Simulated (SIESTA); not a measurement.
## A series of single points on ZnS

System: ZnS (8 atoms in the cell).
Method: Kohn-Sham DFT of a periodic cell, PBE, PseudoDojo 0.5 standard, converted to PSML, no spin polarisation (SIESTA 5.4.2).

The 7 runs differ only in the geometry, by an even scaling of the cell at fixed fractional positions. The structure derives from an entry of the Crystallography Open Database.

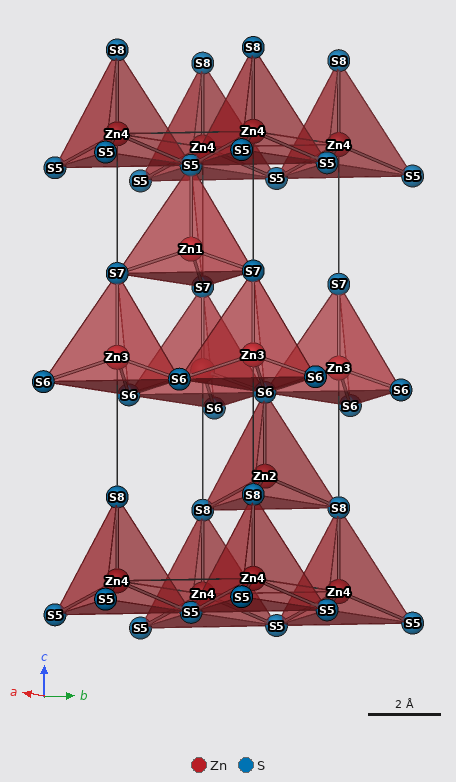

Figure 1. The structure of run 4 (polyhedral view of the cell of the calculation, seen at an oblique angle; polyhedra are completed across the faces of the cell; atoms are numbered from 1 in the order of the input).

## Input of run 4
```
SystemName                      ZnS
SystemLabel                     ZnS
NumberOfSpecies                 2
NumberOfAtoms                   8
%block ChemicalSpeciesLabel
  1  30 Zn
  2  16 S
%endblock ChemicalSpeciesLabel

LatticeConstant                 1.0 Ang
%block LatticeVectors
     3.8227000000     0.0000000000     0.0000000000
    -1.9113500000     3.3105553110     0.0000000000
     0.0000000000     0.0000000000    12.5200000000
%endblock LatticeVectors
AtomicCoordinatesFormat         Fractional
%block AtomicCoordinatesAndAtomicSpecies
     0.6666666667     0.3333333333     0.7500000000  1  Zn
     0.3333333333     0.6666666667     0.2500000000  1  Zn
     0.0000000000     0.0000000000     0.5000000000  1  Zn
     0.0000000000     0.0000000000     0.0000000000  1  Zn
     0.6666666667     0.3333333333     0.9375000000  2  S
     0.3333333333     0.6666666667     0.4375000000  2  S
     0.0000000000     0.0000000000     0.6875000000  2  S
     0.0000000000     0.0000000000     0.1875000000  2  S
%endblock AtomicCoordinatesAndAtomicSpecies

%block kgrid.MonkhorstPack
    6   0   0  0.0
    0   6   0  0.0
    0   0   2  0.0
%endblock kgrid.MonkhorstPack
XC.Functional                   GGA
XC.Authors                      PBE
PAO.BasisSize                   DZP
PAO.EnergyShift                 0.002 Ry
Mesh.Cutoff                     800 Ry
OccupationFunction              FD
ElectronicTemperature           0.05 eV
MaxSCFIterations                120
SCF.MustConverge                false
SCF.Mixer.Method                Pulay
SCF.Mixer.Weight                0.25
SCF.Mixer.History               8
SCF.DM.Tolerance                5.0e-05
SCF.H.Tolerance                 1.0e-03 eV
WriteForces                     true
Charge.Mulliken                 end
```

Command:
```bash
siesta < ZnS.fdf > ZnS.out 2>&1
```

Run 2 differs from it as follows:
```diff
-     3.8227000000     0.0000000000     0.0000000000
-    -1.9113500000     3.3105553110     0.0000000000
-     0.0000000000     0.0000000000    12.5200000000
+     3.7710355586     0.0000000000     0.0000000000
+    -1.8855177793     3.2658125923     0.0000000000
+     0.0000000000     0.0000000000    12.3507900682
```

## Results, with one run withheld

| run | volume per atom (Å³) | free energy per atom, from the lowest run given (meV) | pressure (GPa) | gap on the mesh (eV) |
| --- | --- | --- | --- | --- |
| 1 | 18.617 | 50.59 | 8.85 | 3.15 |
| 2 | 19.013 | ? | ? | ? |
| 3 | 19.409 | 17.75 | 4.61 | 2.89 |
| 4 | 19.805 | 8.06 | 3.21 | 2.77 |
| 5 | 20.202 | 2.23 | 1.51 | 2.65 |
| 6 | 20.598 | 0.00 | 0.25 | 2.54 |
| 7 | 20.994 | 1.05 | −1.04 | 2.43 |

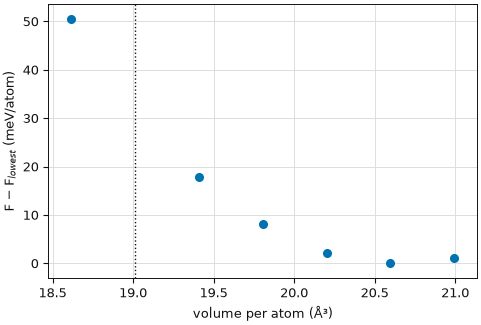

Figure 2. Free energy per atom of the runs given; the dotted line marks run 2.

What should run 2 give?

A cubic polynomial in V^(−2/3) (the Birch–Murnaghan form), fitted to the 6 runs given, misses them by at most 0.02 meV per atom. With x = V^(−2/3) − 0.13612 Å⁻², it reads F = 6.0999 + 3686.2 x + 5.5298e+05 x² − 2.6417e+05 x³ (meV per atom). At run 2 it gives 31.80 meV per atom, and the run itself gives 31.38. The slope of the fit gives a pressure −dF/dV of 6.61 GPa there, and the run prints 6.59 GPa. The fit has its minimum at 20.665 Å³ per atom, where V d²F/dV² gives 67.5 GPa. Cell shape and fractional positions are held, so this is the stiffness under even scaling; the relaxed bulk modulus wasn't computed. The gap on the mesh goes, without turning, from 3.15 eV in run 1 to 2.43 eV in run 7; run 2 has 3.02 eV. These are gaps of this functional on this mesh, which can miss the band edges; they aren't the measured gap.

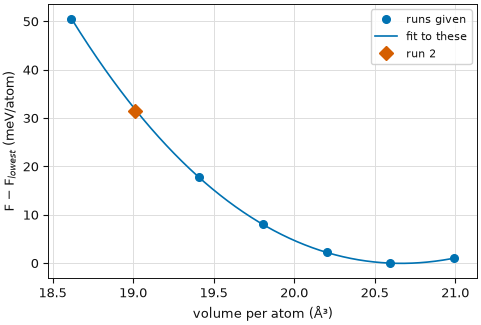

Figure 3. The fit and the withheld run.

## Some lines of the output (run 2)
```
[...]
outcell: Cell volume (Ang**3)        :    152.1061
stepf: Fermi-Dirac step function
siesta: Etot    =    -23909.807284
siesta: FreeEng =    -23909.807284
        iscf     Eharris(eV)        E_KS(eV)     FreeEng(eV)     dDmax    Ef(eV) dHmax(eV)
siesta: E_KS(eV) =           -23951.6283
siesta: E_KS - E_eggbox =    -23951.6283
siesta: Etot    =    -23951.628309
siesta: FreeEng =    -23951.628309
siesta:         Fermi =      -2.237114
siesta: Cell volume =        152.106098 Ang**3
    Orbital volume contribution        =           5.009789 eV
```

Notes: Points of doubt noted for this run: mulliken charges mean little with such far-reaching orbitals; valence orbitals made in semicore potential. With a small basis of atomic orbitals these values can differ much from converged plane-wave results.

Timing: 7 timed runs behind this (PBE single point; inputs of 8 atoms) took 1.9 to 2.4 min of wall time each (median 2 min), on one thread of Intel Xeon Platinum 8259CL (Skylake/Cascade Lake). Launch command of the longest: `siesta ZnS.fdf > ZnS.out 2>&1`. The hosts were shared with other jobs, which can slow a run.
